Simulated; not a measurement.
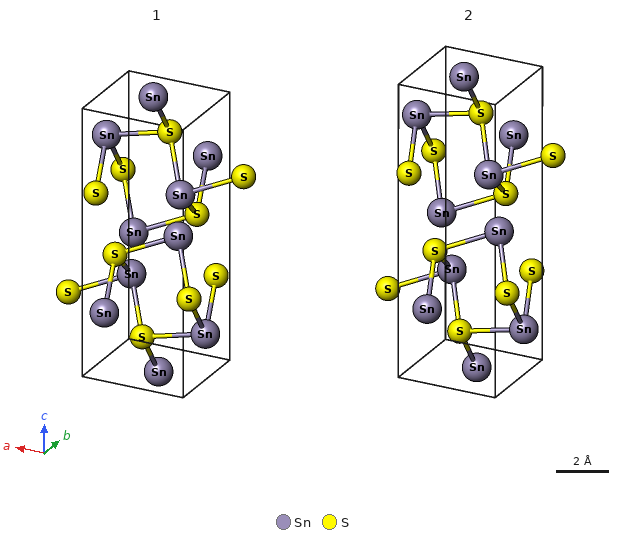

Two geometries of a crystal of SnS (set up in P2_1/m), drawn at one scale. One is the start of a relaxation, the other its converged end. Style: ball-and-stick. Shown: the cell of the calculation, from a free direction.

The calculation used DFT PBE, scalar-relativistic, plane waves, PAW. Set-up: plane-wave cutoff 420 eV; k-point mesh 6 × 8 × 2; occupations gaussian; smearing width 0.02 eV; no spin polarisation; cell and atoms relaxed; force threshold 0.01 eV/Å; at most 80 steps.

> Which geometry has the lower energy?

Structure 1 is the relaxed one. The largest moves relative to the cell, 0.29 Å, are those of Sn atoms. Largest moves by element: Sn 0.29 Å, S 0.20 Å. The drawn cell changes as follows: a 4.259 → 4.444 Å (+4.4 %), b 4.065 → 4.027 Å (−0.9 %), c 12.598 → 11.518 Å (−8.6 %); the volume changes by −5.5 %. Near-neighbour distances that change, for instance: S–Sn 2.605 → 2.651 Å, S–Sn 2.730 → 2.687 Å. Among the angles between lasting bonds that change: S–Sn–S 87.3° → 89.8°. The space group (tolerance 0.01 Å) goes from P2_1/m (No. 11) to Pnma (No. 62). Over 6 accepted moves (8 points after the start) the energy falls by 13.4 meV per atom. The largest force component goes from 0.09 to 0.0018 eV/Å. The pressure goes from −0.08 to 0.00 GPa. The line search rejected the trial step at point 6 of the run, counted from 0. The SCF was repeated once at an unchanged geometry on a basis and grid sized afresh for the cell, which shifted the energy by 0.1 meV per atom at most. Cost: 4.3 min on 1 thread of Arm Neoverse V1 (shared host), peak memory 0.62 GiB.

Limits of the set-up: without a dispersion correction the spacing of layers or molecules that only dispersion holds together is unreliable.
